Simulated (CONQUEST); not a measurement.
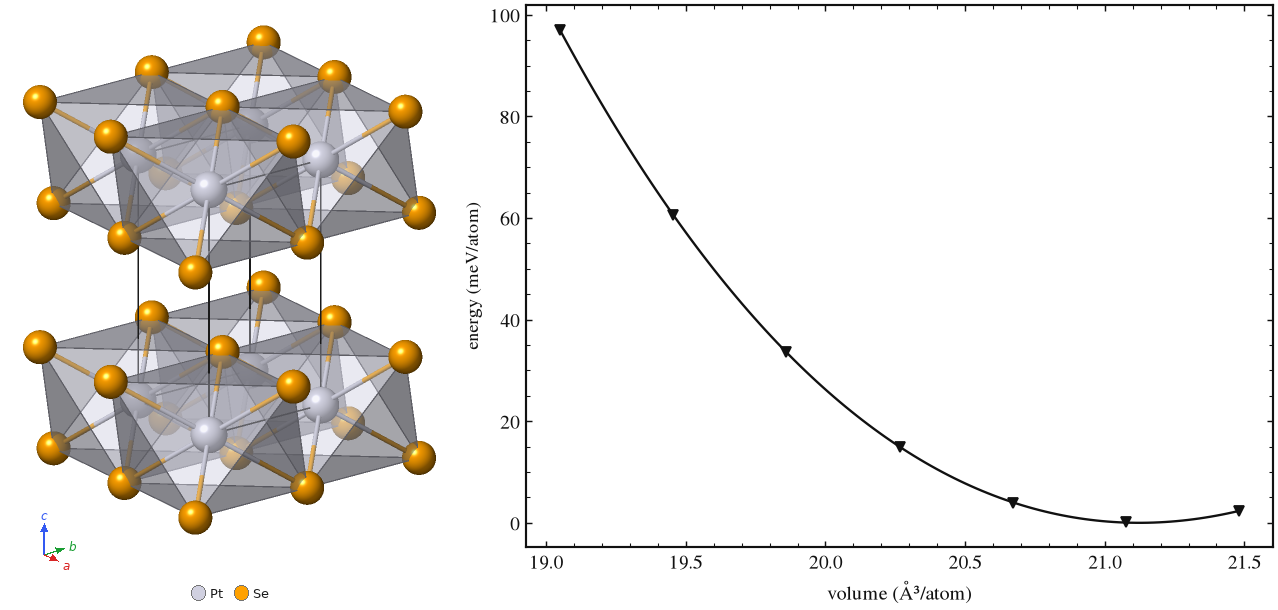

Plotted: energy against volume for PtSe₂, space group P-3m1 (No. 164). The conventional cell is drawn beside the plot.

Structure:
```xyz
6
Lattice="3.7240 0.0000 0.0000 0.0000 5.0620 0.0000 0.0000 0.0000 6.4502" Properties=species:S:1:pos:R:3 pbc="T T T"
Pt    0.0000    0.0000    0.0000
Pt    1.8620    0.0000    3.2251
Se    0.0000    3.7965    2.1501
Se    1.8620    3.7965    5.3751
Se    0.0000    1.2655    4.3001
Se    1.8620    1.2655    1.0750
```

Computed with CONQUEST 1.3: DFT in numerical atomic orbitals with pseudopotentials, no spin polarisation; energies at scaled volumes of the given cell, shape and fractions fixed, counted from the fit's minimum, third-order Birch-Murnaghan fit. Level: PBEsol.

```json
{"setting": "k mesh", "value": "7×5×4"}
{"setting": "occupations", "value": "Fermi–Dirac"}
{"setting": "smearing width", "value": "0.05 eV"}
{"setting": "potentials", "value": "PseudoDojo NC PBEsol"}
{"setting": "program settings", "value": "basis DZP, grid points 36,48,64"}
```

This calculation gives: equilibrium volume 21.12 Å³/atom and bulk modulus 128 GPa.

Now Pt is replaced by Sn on all its sites, which gives SnSe₂ in the same structure. How do these quantities change?

The equilibrium volume rises from 21.12 to 27.14 Å³/atom (+29 %) and the bulk modulus falls from 128 to 57 GPa (−55 %).

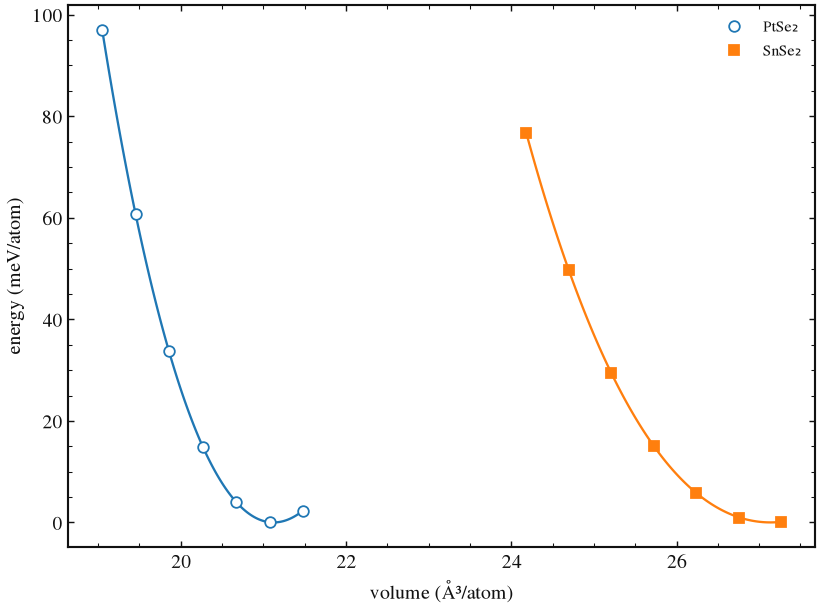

The two results together.

For PtSe₂, limits of the calculation: spin-orbit coupling left out, heavy elements; shape and atomic fractions are frozen while scaling, which makes layered, chain and framework solids too stiff.

For SnSe₂, limits of the calculation: shape and atomic fractions are frozen while scaling, which makes layered, chain and framework solids too stiff.

V0 and the bulk modulus come from third-order Birch–Murnaghan fits.

Run times: of two timed runs behind this (PBEsol equation of state), the shorter took 6.2 min of wall time and the longer 6.4 min, on one thread of AMD EPYC 9R45 (Zen 5) or Intel Xeon 6975P-C (Granite Rapids). The hosts were shared with other jobs, which can slow a run.
